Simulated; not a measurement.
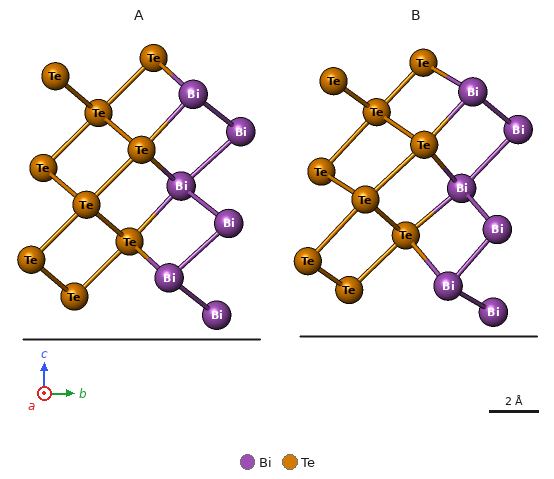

Two geometries of a slab of composition Bi2Te3 (cut from the R-3m phase), drawn at one scale. One is the start of a relaxation, the other its converged end. A ball-and-stick model of the 2 × 1 repeat of the cell, outlined in the plane, without the vacuum, seen along the a axis.

Method: DFT PBEsol, scalar-relativistic, plane waves, PAW. Settings: plane-wave cutoff 420 eV; k-point mesh 8 × 4 × 1; occupations gaussian; smearing width 0.1 eV; no spin polarisation; dipole correction; atoms relaxed in a fixed cell; force threshold 0.02 eV/Å; at most 60 steps.

Question: Which one is relaxed?

Answer: Structure B is the relaxed one. The slab is the (1 0 1) face of Bi2Te3. After 11 accepted moves (13 points after the start) the energy has fallen by 1.164 eV per cell of the calculation. The largest force component goes from 1.1 to 0.011 eV/Å. The line search rejected the trial steps at points 4, 10 of the run, counted from 0. The atom that moves furthest relative to the structure's centre is a Te atom (0.43 Å at 64° to the normal (−c side)). By element the largest moves are Te 0.43 Å, Bi 0.43 Å. The cell doesn't change. Near-neighbour distances that change, for instance: Bi–Te 3.115 → 3.620 Å, Te–Te 3.202 → 2.786 Å, Bi–Te 3.115 → 3.459 Å, Te–Te 3.202 → 2.878 Å. Bond angles that change, for instance: Bi–Bi–Bi 82.9° → 98.1°, Bi–Bi–Bi 82.9° → 96.5°, Bi–Bi–Te 175.3° → 162.3°. The run took 13 min on 8 threads of Arm Neoverse V2 (shared host), peak memory 6.3 GiB.
